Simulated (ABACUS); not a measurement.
## Run report: TaS2, geometry relaxation (part 1 of 2)

The run: geometry relaxation of TaS2 (P-3m1, 3 atoms in the cell). Method and program: Kohn-Sham DFT of a periodic cell, LDA, GBRV ultrasoft 1.5 LDA (ABACUS 3.10.1).

The structure derives from an entry of the Crystallography Open Database. The run did not end well.

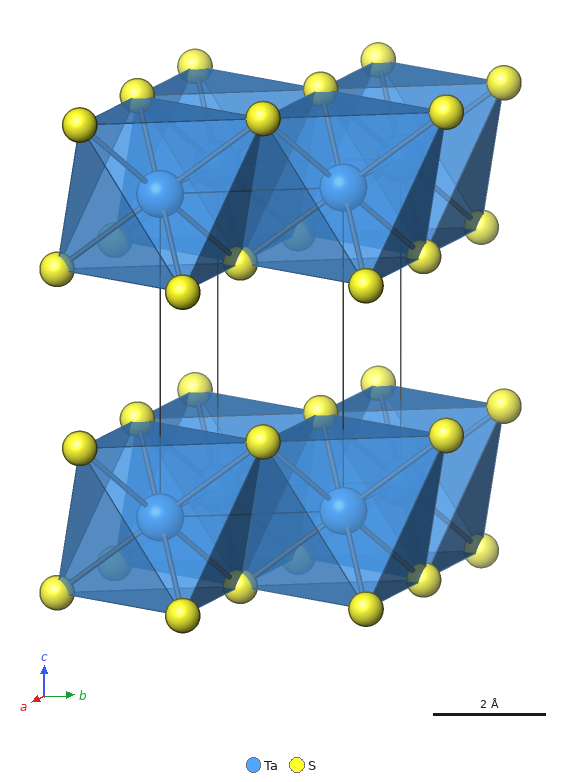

The starting structure (polyhedral view of the cell of the calculation, seen slightly off an axis; polyhedra are completed across the faces of the cell).

**Outcome**

```csv
quantity,value
outcome,stopped at the time limit
space group (tolerance 0.01 Å),P-3m1 (164)
electrons treated,25
final volume,53.02 Å³
final cell,"a = 3.264 Å, b = 3.264 Å, c = 5.747 Å, α = 90.00°, β = 90.00°, γ = 120.00°"
hardware,"4 threads of AMD EPYC (Zen 3), 16 GiB of memory available, shared host"
```

**What went wrong**

The run was cut off by its time limit, so the output is incomplete. Further notes kept with the run: time limit reached.

**Input file**
```python
"""Relaxation by an ASE optimiser with ABACUS as a small file-based calculator."""
import re
import subprocess
import spglib
from ase import Atoms
import numpy as np
from ase.calculators.calculator import Calculator, all_changes
from ase.filters import FrechetCellFilter
from ase.io import read
from ase.optimize import BFGSLineSearch
from ase.stress import full_3x3_to_voigt_6_stress
from ase.units import Bohr, GPa

atoms = read("TaS2.cif")
cell, frac, numbers = spglib.standardize_cell((atoms.cell[:], atoms.get_scaled_positions(), atoms.numbers), to_primitive=True, symprec=1e-4)
atoms = Atoms(numbers=numbers, cell=cell, scaled_positions=frac, pbc=True)  # the primitive cell
atoms = atoms[(-atoms.numbers).argsort(kind="stable")]  # ABACUS lists atoms element by element
pseudo = {'Ta': 'ta_lda_v1.uspp.F.UPF', 'S': 's_lda_v1.4.uspp.F.UPF'}
orbital = {}
magmoms = None
kmesh = [7, 7, 4]
params = {
    'suffix': 'TaS2',
    'calculation': 'scf',
    'basis_type': 'pw',
    'pseudo_dir': './',
    'symmetry': 1,
    'dft_functional': 'pz',
    'ecutwfc': 40,
    'pseudo_rcut': 10,
    'nspin': 1,
    'nbands': 17,
    'ks_solver': 'dav',
    'smearing_method': 'fd',
    'smearing_sigma': 0.00367493,
    'scf_thr': 1e-08,
    'scf_nmax': 100,
    'mixing_type': 'broyden',
    'mixing_beta': 0.7,
    'cal_force': 1,
    'cal_stress': 1,
    'ecutrho': 320,
    'kpar': 4,
}


def write_input(atoms):
    symbols = atoms.get_chemical_symbols()
    elements = list(dict.fromkeys(symbols))
    lines = ["ATOMIC_SPECIES"] + [f"{e} {atoms.get_masses()[symbols.index(e)]:.4f} {pseudo[e]}" for e in elements]
    if orbital:
        lines += ["", "NUMERICAL_ORBITAL"] + [orbital[e] for e in elements]
    lines += ["", "LATTICE_CONSTANT", f"{1 / Bohr:.10f}", "", "LATTICE_VECTORS"]
    lines += [" ".join(f"{x:.10f}" for x in v) for v in atoms.cell]
    lines += ["", "ATOMIC_POSITIONS", "Direct"]
    for e in elements:
        lines += ["", e, "0.0", str(symbols.count(e))]
        for i, p in enumerate(atoms.get_scaled_positions(wrap=False)):
            if symbols[i] == e:
                mag = "" if magmoms is None else " mag " + " ".join(str(x) for x in (magmoms[i] if isinstance(magmoms[i], list) else [magmoms[i]]))
                lines.append(" ".join(f"{x:.10f}" for x in p) + " 1 1 1" + mag)
    open("STRU", "w").write("\n".join(lines) + "\n")
    open("KPT", "w").write("K_POINTS\n0\nGamma\n%d %d %d 0 0 0\n" % tuple(kmesh))
    open("INPUT", "w").write("INPUT_PARAMETERS\n" + "".join(f"{k:<20s}{v}\n" for k, v in params.items()))


class Abacus(Calculator):
    implemented_properties = ["energy", "free_energy", "forces", "stress"]

    def calculate(self, atoms=None, properties=("energy",), system_changes=all_changes):
        super().calculate(atoms, properties, system_changes)
        write_input(self.atoms)
        subprocess.run(['mpirun', '-np', '4', 'abacus'], check=True)
        log = open("OUT.TaS2/running_scf.log").read()
        if "charge density convergence is achieved" not in log:
            raise RuntimeError("SCF not converged")
        rows = lambda title, n: np.array([l.split()[-3:] for l in log.split(title)[-1].split("\n")[2:2 + n]], float)
        energy = float(re.findall(r"FINAL_ETOT_IS (\S+)", log)[-1])
        stress = -rows("TOTAL-STRESS", 3) / 10 * GPa  # ABACUS prints kbar, compression positive
        self.results = dict(energy=energy, free_energy=energy, forces=rows("TOTAL-FORCE", len(self.atoms)), stress=full_3x3_to_voigt_6_stress(stress))


atoms.calc = Abacus()
opt = BFGSLineSearch(FrechetCellFilter(atoms), logfile="opt.log", trajectory="relax.traj")
print("optimiser converged:", opt.run(fmax=0.02, steps=60))
```

**File TaS2.cif**
```
data_TaS2
_cell_length_a 3.35000000
_cell_length_b 3.35000000
_cell_length_c 5.86000000
_cell_angle_alpha 90.00000000
_cell_angle_beta 90.00000000
_cell_angle_gamma 120.00000000
_space_group_name_H-M_alt 'P-3m1'
_space_group_name_Hall '-P 3 2"'
_space_group_IT_number 164
loop_
_space_group_symop_operation_xyz
'x,y,z'
'-x,-y,-z'
'-y,x-y,z'
'y,-x+y,-z'
'-x+y,-x,z'
'x-y,x,-z'
'y,x,-z'
'-y,-x,z'
'x-y,-y,-z'
'-x+y,y,z'
'-x,-x+y,-z'
'x,x-y,z'
loop_
_atom_site_label
_atom_site_type_symbol
_atom_site_symmetry_multiplicity
_atom_site_Wyckoff_symbol
_atom_site_fract_x
_atom_site_fract_y
_atom_site_fract_z
_atom_site_occupancy
Ta1 Ta 1 a 0.0000000000 0.0000000000 0.0000000000 1
S1 S 2 d 0.6666666667 0.3333333333 0.7500000000 1
```

**File INPUT**
```
INPUT_PARAMETERS
suffix              TaS2
calculation         scf
basis_type          pw
pseudo_dir          ./
symmetry            1
dft_functional      pz
ecutwfc             40
pseudo_rcut         10
nspin               1
nbands              17
ks_solver           dav
smearing_method     fd
smearing_sigma      0.00367493
scf_thr             1e-08
scf_nmax            100
mixing_type         broyden
mixing_beta         0.7
cal_force           1
cal_stress          1
ecutrho             320
kpar                4
```

**File STRU**
```
ATOMIC_SPECIES
Ta 180.9479 ta_lda_v1.uspp.F.UPF
S 32.0600 s_lda_v1.4.uspp.F.UPF

LATTICE_CONSTANT
1.8897261258

LATTICE_VECTORS
3.2715581065 0.0000000000 0.0000000000
-1.6357790533 2.8332524302 0.0000000000
0.0000000000 0.0000000000 5.6522542914

ATOMIC_POSITIONS
Direct

Ta
0.0
1
0.0000000000 0.0000000000 0.0000000000 1 1 1

S
0.0
2
0.6666666667 0.3333333333 0.7267852198 1 1 1
0.3333333333 0.6666666667 0.2732147802 1 1 1
```

**File KPT**
```
K_POINTS
0
Gamma
7 7 4 0 0 0
```

Command:
```bash
OMP_NUM_THREADS=1 python run_abacus.py > log
```

**Output**
```
ABACUS v3.10.1

               Atomic-orbital Based Ab-initio Computation at UStc

 ------------------------------------------------------------------------------------

 READING GENERAL INFORMATION
                           global_out_dir = OUT.TaS2/
                           global_in_card = INPUT
                               pseudo_dir = ./
                              orbital_dir =
                                    DSIZE = 4
                                    GSIZE = 1

 READING UNITCELL INFORMATION
                                    ntype = 2
                  lattice constant (Bohr) = 1.88973
              lattice constant (Angstrom) = 1

 READING ATOM TYPE 1
                               atom label = Ta
                      L=0, number of zeta = 1
                      L=1, number of zeta = 1
                      L=2, number of zeta = 1
             number of atom for this type = 1

 READING ATOM TYPE 2
                               atom label = S
                      L=0, number of zeta = 1
                      L=1, number of zeta = 1
                      L=2, number of zeta = 1
             number of atom for this type = 2

                        TOTAL ATOM NUMBER = 3
DIRECT COORDINATES
    atom                   x                   y                   z     mag                  vx                  vy                  vz
taud_Ta1            0.0000000000        0.0000000000        0.0000000000  0.0000        0.0000000000        0.0000000000        0.0000000000
taud_S1            0.6666666667        0.3333333333        0.7267852198  0.0000        0.0000000000        0.0000000000        0.0000000000
taud_S2            0.3333333333        0.6666666667        0.2732147802  0.0000        0.0000000000        0.0000000000        0.0000000000

                          Volume (Bohr^3) = 353.556
                             Volume (A^3) = 52.3915

 Lattice vectors: (Cartesian coordinate: in unit of a_0)
             +3.27156                  +0                  +0
             -1.63578            +2.83325                  +0
                   +0                  +0            +5.65225
 Reciprocal vectors: (Cartesian coordinate: in unit of 2 pi/a_0)
            +0.305665           +0.176476                  -0
                   -0           +0.352951                  -0
                   +0                  -0           +0.176921
 The esolver type has been set to : ksdft_pw

                PAO radial cut off (Bohr) = 10

 Read in pseudopotential file is ta_lda_v1.uspp.F.UPF
                     pseudopotential type = US
          exchange-correlation functional = PZ
                 nonlocal core correction = 1
                        valence electrons = 13
                                     lmax = 3
                           number of zeta = 5
                     number of projectors = 7
                           L of projector = 0
                           L of projector = 0
                           L of projector = 1
                           L of projector = 1
                           L of projector = 2
                           L of projector = 2
                           L of projector = 3
                PAO radial cut off (Bohr) = 10

 Read in pseudopotential file is s_lda_v1.4.uspp.F.UPF
                     pseudopotential type = US
          exchange-correlation functional = PZ
                 nonlocal core correction = 1
                        valence electrons = 6
                                     lmax = 2
                           number of zeta = 2
                     number of projectors = 6
                           L of projector = 0
                           L of projector = 0
                           L of projector = 1
                           L of projector = 1
                           L of projector = 2
                           L of projector = 2
     initial pseudo atomic orbital number = 21

 SETUP THE ELECTRONS NUMBER
            electron number of element Ta = 13
      total electron number of element Ta = 13
             electron number of element S = 6
       total electron number of element S = 12
            AUTOSET number of electrons:  = 25
                           occupied bands = 13
                                   NBANDS = 17
                                   NLOCAL = 27

%%%%%%%%%%%%%%%%%%%%%%%%%%%%%%%%%%%%%%%%%%%%%%%%%%%%%%%%%%%%%%%%%%%%%%%%%%%%%%%%%%%%%%%%%%%%%%%%%%%%%%%%%%
 Warning: the number of valence electrons in pseudopotential > 5 for Ta: [Xe] 4f14 5d3 6s2
 Pseudopotentials with additional electrons can yield (more) accurate outcomes, but may be less efficient.
 If you're confident that your chosen pseudopotential is appropriate, you can safely ignore this warning.
%%%%%%%%%%%%%%%%%%%%%%%%%%%%%%%%%%%%%%%%%%%%%%%%%%%%%%%%%%%%%%%%%%%%%%%%%%%%%%%%%%%%%%%%%%%%%%%%%%%%%%%%%%

 SETUP THE PLANE WAVE BASIS
 energy cutoff for charge/potential (unit:Ry) = 160
            fft grid for charge/potential = [ 25, 25, 45 ]
                        fft grid division = [ 1, 1, 1 ]
        big fft grid for charge/potential = [ 36, 36, 64 ]
                                     nbxx = 82944
                                     nrxx = 28125

 SETUP PLANE WAVES FOR CHARGE/POTENTIAL
                    number of plane waves = 12127
                         number of sticks = 421

 PARALLEL PW FOR CHARGE/POTENTIAL
     PROC   COLUMNS(POT)             PW
        1            421          12127
 --------------- sum -------------------
        1            421          12127
                            number of |g| = 652
                                  max |g| = 14.4664
                                  min |g| = 0

 energy cutoff for dense charge/potential (unit:Ry) = 320
      fft grid for dense charge/potential = [ 36, 36, 64 ]
                                     nrxx = 82944

 SETUP PLANE WAVES FOR dense CHARGE/POTENTIAL
                    number of plane waves = 34255
                         number of sticks = 847

 PARALLEL PW FOR dense CHARGE/POTENTIAL
     PROC   COLUMNS(POT)             PW
        1            847          34255
 --------------- sum -------------------
        1            847          34255
                            number of |g| = 1641
                                  max |g| = 28.9401
                                  min |g| = 0

----------- Double Check Mixing Parameters Begin ------------
mixing_type: broyden
mixing_beta: 0.7
mixing_gg0: 1
mixing_gg0_min: 0.1
mixing_ndim: 8
----------- Double Check Mixing Parameters End ------------

 LATTICE VECTORS: (CARTESIAN COORDINATE: IN UNIT OF A0)
             +3.27156                  +0                  +0
             -1.63578            +2.83325                  +0
                   +0                  +0            +5.65225
                       right hand lattice = 1
                                   NORM_A = 3.27156
                                   NORM_B = 3.27156
                                   NORM_C = 5.65225
                           ALPHA (DEGREE) = 90
                           BETA  (DEGREE) = 90
                           GAMMA (DEGREE) = 120

 The lattice vectors have been changed (STRU_SIMPLE.cif)
```
